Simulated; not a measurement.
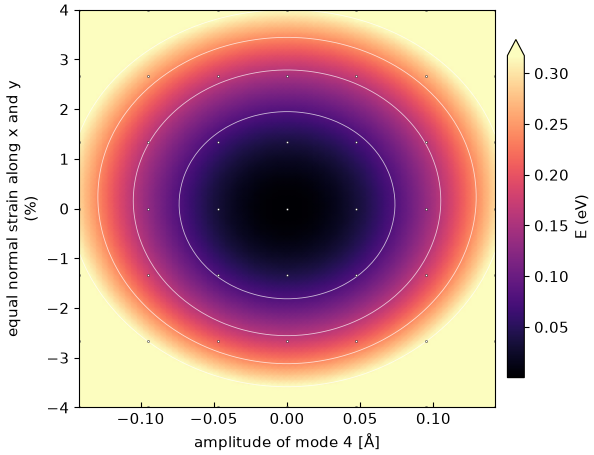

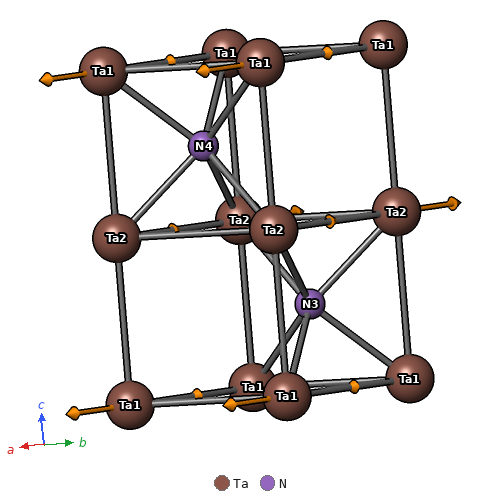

Energy landscape of TaN (P6_3/mmc, No. 194; 4 atoms in the cell). The energy is mapped over a normal mode and a strain (zone-centre modes of the 4-atom cell of this scan) (x along [1 0 0], y along [1 2 0], z along [0 0 1] of the conventional cell). First axis: amplitude of mode 4 (149 cm⁻¹), largest displacement in the unstrained cell. Second axis: equal normal strain along x and y. Nothing is relaxed (the pattern is fixed in fractional coordinates). Grid: 7 × 7 points; 28 points were computed and 21 follow by symmetry. Points are written as (first, second). All energies are given in eV per cell relative to the lowest grid point. Computed with DFT PBEsol, scalar-relativistic, plane waves, PAW. Settings: cutoff 520 eV, k-mesh 15×15×8 in the order of the run's cell vectors, gaussian smearing 0.15 eV, no spin polarisation.

The picture shows a smooth colour map with a few white contour lines, dots at the grid points, one colour for all values above the top of the scale. Between grid points the surface is interpolated. The second picture is the structure at the lowest point

What does the map say about the system?

Answer. The lowest grid point is at (0.000 Å, 0.00 %). No other kind of well shows on this grid. The highest grid point, (−0.142 Å, −4.00 %), lies 0.738 eV above the lowest.

Grid values (eV):

```
second ↓, first →  −0.142  −0.095  −0.047  0.000  0.047  0.095  0.142
             4.00   0.559   0.428   0.347  0.320  0.347  0.428  0.559
             2.67   0.405   0.264   0.177  0.147  0.177  0.264  0.405
             1.33   0.312   0.161   0.069  0.037  0.069  0.161  0.312
             0.00   0.291   0.131   0.033  0.000  0.033  0.131  0.291
            −1.33   0.349   0.180   0.077  0.042  0.077  0.180  0.349
            −2.67   0.495   0.319   0.211  0.175  0.211  0.319  0.495
            −4.00   0.738   0.554   0.442  0.404  0.442  0.554  0.738
```

The input of one point:

```yaml
crystal:
  lattice:
    - [2.8891806446, 0.0, 0.0]
    - [-1.4445903223, 2.5021038344, 0.0]
    - [0.0, 0.0, 5.8600190937]
  atoms:
    - { symbol: Ta, position: [0.0, 0.0, 0.0] }
    - { symbol: Ta, position: [0.0, 0.0, 0.5] }
    - { symbol: "N", position: [0.3333333333, 0.6666666667, 0.25] }
    - { symbol: "N", position: [0.6666666667, 0.3333333333, 0.75] }
basis:
  ecutwfc: 520.0
kpoints:
  mp_grid: { grid: [15, 15, 8] }
hamiltonian:
  xc: pbesol
  pseudopotentials: { kind: paw, paw: { folder: soft_1 } }
scf:
  occupations: { method: gaussian, width: 0.15 }
output:
  forces: true
  stress: true
  eigenvalues: true
  write_density: true
  write_potential: true
  elf: true
  volumetric_format: npy
```

Time for the 28 points that were run: 12 min on 2 threads of Arm Neoverse N1, with other jobs on the host.
